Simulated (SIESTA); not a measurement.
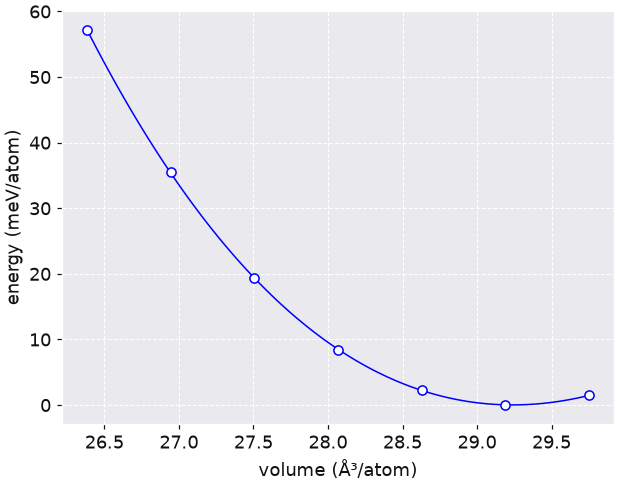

The picture above shows the energy against volume for HgSe, space group F-43m (No. 216).

Structure:
```xyz
2
Lattice="0.0000 3.0390 3.0390 3.0390 0.0000 3.0390 3.0390 3.0390 0.0000" Properties=species:S:1:pos:R:3 pbc="T T T"
Hg    0.0000    0.0000    0.0000
Se    4.5585    4.5585    4.5585
```

Calculation (SIESTA 5.4.2): DFT in numerical atomic orbitals with pseudopotentials, no spin polarisation; energies at scaled volumes of the given cell, shape and fractions fixed, counted from the fit's minimum, third-order Birch-Murnaghan fit. Level: PBEsol.

- k mesh: 8×8×8
- occupations: Fermi–Dirac
- smearing width: 0.05 eV
- potentials: PseudoDojo 0.4 standard, converted to PSML, two zetas on semicore shells
- program settings: basis DZP, mesh cutoff 800 Ry

This calculation gives: equilibrium volume 29.24 Å³/atom and bulk modulus 53.4 GPa.

Now Se is replaced by Te on all its sites, which gives HgTe in the same structure. What happens?

The equilibrium volume rises from 29.24 to 34.80 Å³/atom (+19 %) and the bulk modulus falls from 53.4 to 48.4 GPa (−9.4 %).

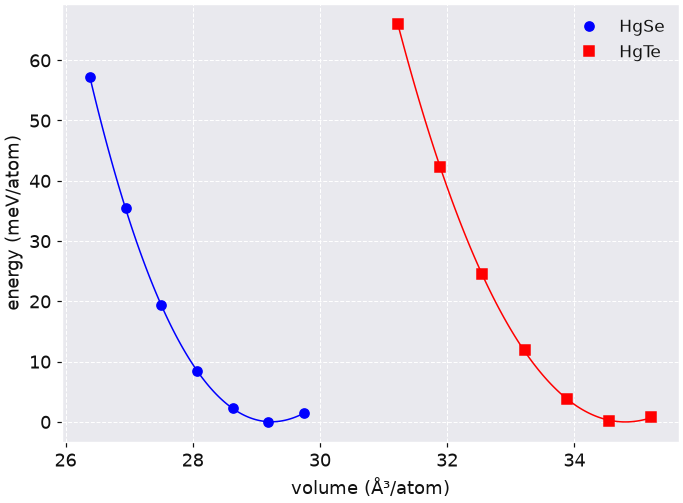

The two results together.

For both, limits of the calculation: mulliken charges mean little with such far-reaching orbitals; short basis over semicore shells; spin-orbit coupling left out, heavy elements; valence orbitals made in semicore potential.

V0 and the bulk modulus come from third-order Birch–Murnaghan fits.

Cost: of two timed runs behind this (PBEsol equation of state; inputs of 2 atoms), the shorter took 2.4 min of wall time and the longer 3.1 min, on one thread of Arm Neoverse V1 or Intel Xeon 6975P-C (Granite Rapids). The hosts were shared, so the times are rough.
